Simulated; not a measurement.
The structure in question:

```
Sr P Rh
1.0
     4.04419    0.00000    0.00000
     0.00000    4.04419    0.00000
     0.00000    0.00000    9.44145
Sr P Rh
2 4 4
Direct
  0.00000 0.00000 0.00000
  0.50000 0.50000 0.50000
  0.50000 0.50000 0.11063
  0.00000 0.00000 0.38937
  0.00000 0.00000 0.61063
  0.50000 0.50000 0.88937
  0.00000 0.50000 0.25000
  0.50000 0.00000 0.25000
  0.50000 0.00000 0.75000
  0.00000 0.50000 0.75000
```

Question: Characterise the structure given above.

Answer: The stoichiometry is SrP$_{2}$Rh$_{2}$. It is body-centred tetragonal, space group I4/mmm (No. 139). It belongs to the family called ThCr₂Si₂ type. Atoms per cell: 10 (2 Sr, 4 P, 4 Rh). Each Sr has ten P and eight Rh (3.04 to 3.68 Å to P, 3.11 Å to Rh). P bonds to five Sr, four Rh and one P (3.04 to 3.68 Å to Sr, 2.41 Å to Rh, 2.09 Å to P). Some metal-metal contacts may not be counted. The bonds build a three-dimensional framework.

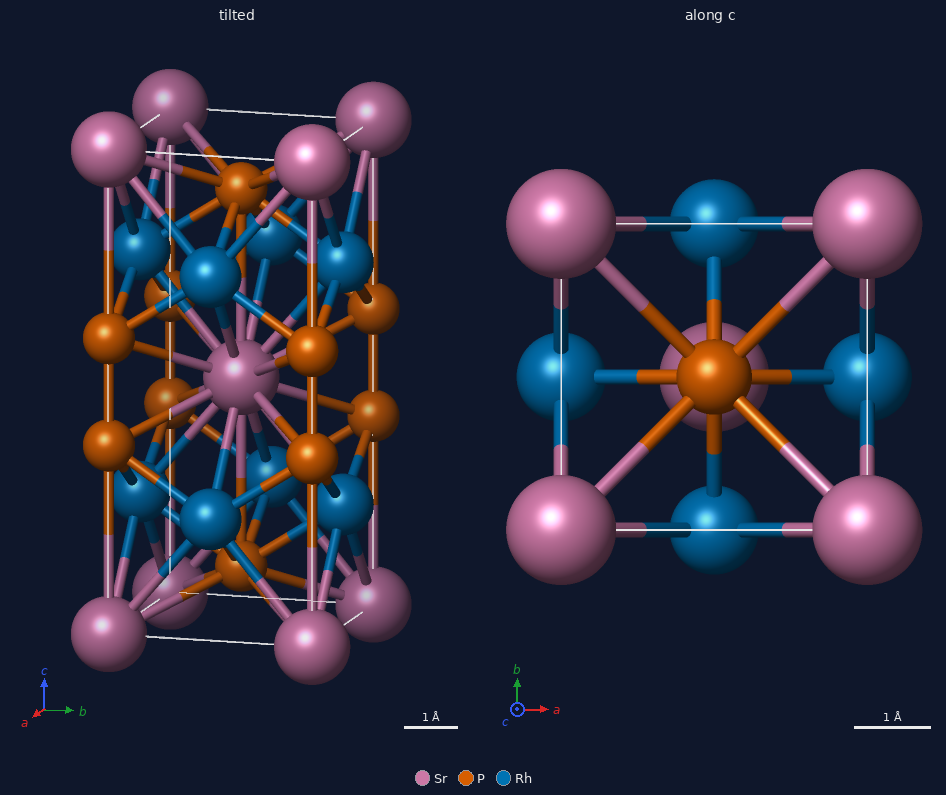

A ball-and-stick rendering, viewed slightly off an axis and along the c axis. The parallelepiped is the conventional unit cell. Colours: strontium pink, phosphorus orange, rhodium blue.

The model was built from a structure listed in the Materials Project, with elements exchanged, so it need not be a known form of the compound. The cell was then strained or its atoms displaced on purpose. It went into a calculation with the program.

At this level of theory the cell isn't at rest (compressed, at 6 GPa and forces up to 1.9 eV/Å), so its distances can differ from those at equilibrium, the more so the softer the solid.

The PBEsol single point behind this (5 atoms in its input) took 23 s (wall time) on one thread (processor not recorded). The program was a development build.
